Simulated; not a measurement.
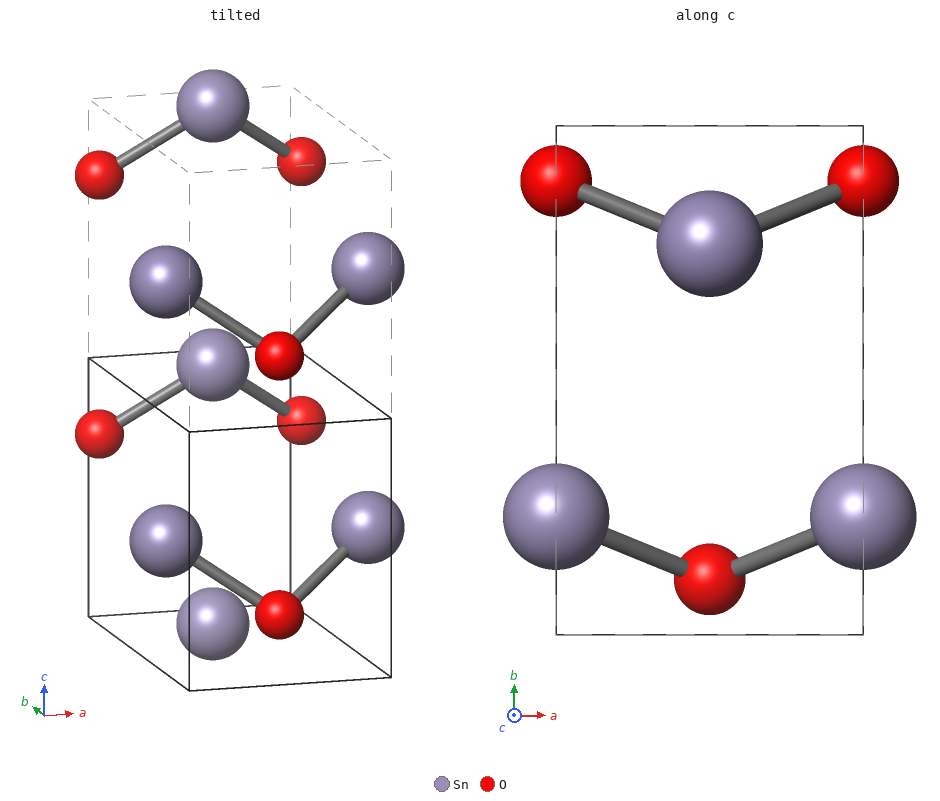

The figure gives a ball-and-stick picture of the atoms, viewed slightly off an axis and along the c axis. A 1×1×2 array of cells is drawn; the conventional unit cell has the solid edges. Cell: a = 3.355 Å, b = 5.561 Å, c = 4.222 Å, α = 90.00°, β = 90.00°, γ = 90.00°.

In words:

- The structure is one of SnO.
- It belongs to space group Pmn2_1 (No. 31) and has a primitive orthorhombic lattice.
- Counting shared atoms by their share gives 2 Sn, 2 O, or 4 atoms.
- The neighbours of Sn are three O in a trigonal pyramidal arrangement at about 2.1 Å. The coordination shell of O holds three Sn at about 2.1 Å.
- The contacts within bonding distance build SnO layers parallel to (010).

The structure was taken from a structure listed in the Materials Project. The cell was then strained or its atoms displaced on purpose. A calculation with the program used it as input.

The r2SCAN single point behind this (4 atoms in its input) needed 48 s (wall time) on one thread of Intel Xeon at 2.5 GHz (Skylake/Cascade Lake), with a peak memory of 0.56 GiB. The host was shared with other jobs. The program was a development build.
